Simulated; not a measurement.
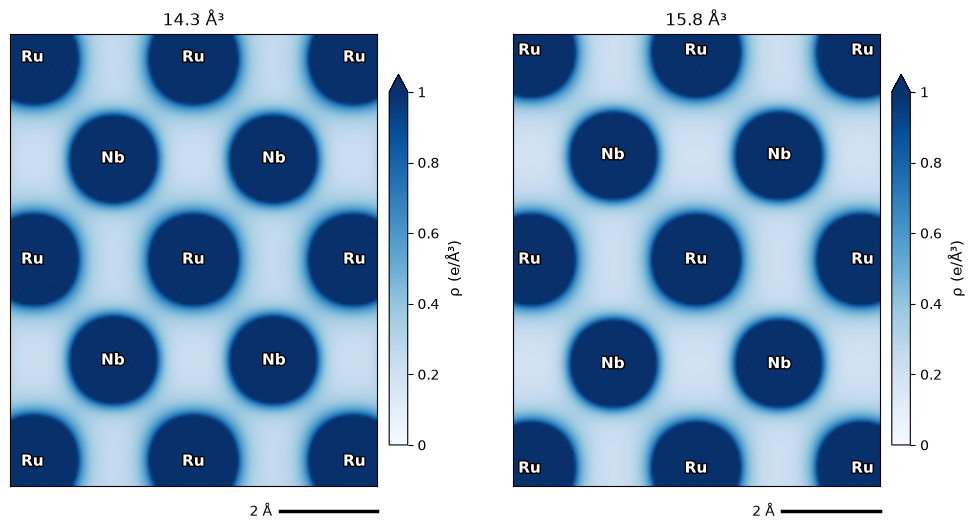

NbRu. The valence pseudo-density of cells scaled evenly to different volumes (given per atom above each panel), on the (11̄0) plane of each (indices in the axes of the cell below), at one length scale and on one colour scale.

These are results of Kohn-Sham DFT of a periodic cell, r2SCAN, built-in PAW, not measurements.

The largest cell:

```cif
data_structure
_symmetry_space_group_name_H-M 'P 1'
_symmetry_Int_Tables_number 1
_cell_length_a 3.0395
_cell_length_b 3.0395
_cell_length_c 3.4245
_cell_angle_alpha 90.000
_cell_angle_beta 90.000
_cell_angle_gamma 90.000
_cell_volume 31.64
loop_
_atom_site_label
_atom_site_type_symbol
_atom_site_fract_x
_atom_site_fract_y
_atom_site_fract_z
_atom_site_occupancy
Ru1 Ru 0.50000 0.50000 0.50000 1
Nb1 Nb 0.00000 0.00000 0.00000 1
```

| volume (Å³/atom) | Nb–Ru contact in the plane (Å) | ρ at its midpoint (e/Å³) | pressure (GPa) | 
| --- | --- | --- | --- |
| 14.30 | 2.657 | 0.398 | 29.9 | 
| 15.51 | 2.730 | ? | ? | 
| 15.82 | 2.748 | 0.346 | −0.6 | 

Q: What values belong in the row with question marks?

A: Over the known rows ln ρ falls by 1.54 per Å of Nb–Ru distance (the line through the two), which gives 0.356 e/Å³ at 2.730 Å; the calculation gives 0.355 e/Å³. For the pressure, a straight line in volume between the neighbouring rows gives 5.6 GPa; the calculation gives 4.4, lower because pressure rises ever faster on compression.

Run times: 3 timed runs behind this (r2SCAN single point; inputs of 2 atoms) took 4.2 to 4.8 s of wall time each, on 2 threads of Intel Xeon at 2.7 GHz. Launch command: `dft run input.yaml --threads 2 --pin off --max-ram 5632MiB --backend cpu --events-out ev --progress --plain --runs-dir out`. The hosts were shared with other jobs. The program was a development build.
